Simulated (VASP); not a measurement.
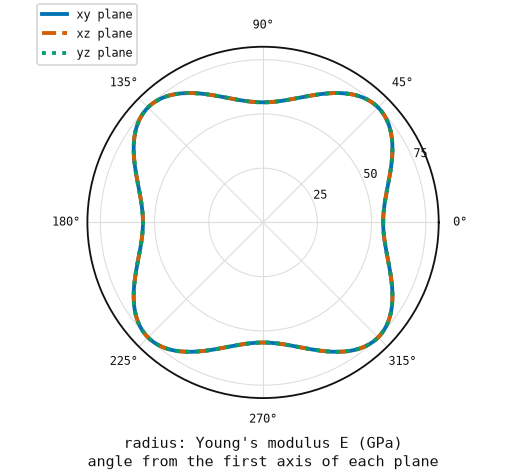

The plot gives the computed Young's modulus as a function of direction in the xy, xz and yz planes.

How it was computed, with VASP 6.6.1: plane-wave DFT, no spin polarisation; elastic constants in Voigt order on the axes of the given cell. Level: PBEsol.

Q: For which of these solids was it computed?
A. GaSb, F-43m (No. 216), 28.6 Å³/atom
B. WC, P-6m2 (No. 187), 10.3 Å³/atom
C. C, Fd-3m (No. 227), 5.6 Å³/atom

A: A, GaSb: E along x, y, z: 55.3, 55.3, 55.3 GPa. The others give: C, E along x, y, z: 1040, 1040, 1040 GPa; WC, E along x, y, z: 610, 610, 919 GPa.

Timing: 3 timed runs behind this (PBEsol elastic-constant; inputs of 2 atoms) took 75 s to 8.2 min of wall time each, on one MPI rank of various Intel Xeon processors. The hosts were shared with other jobs, which can slow a run.
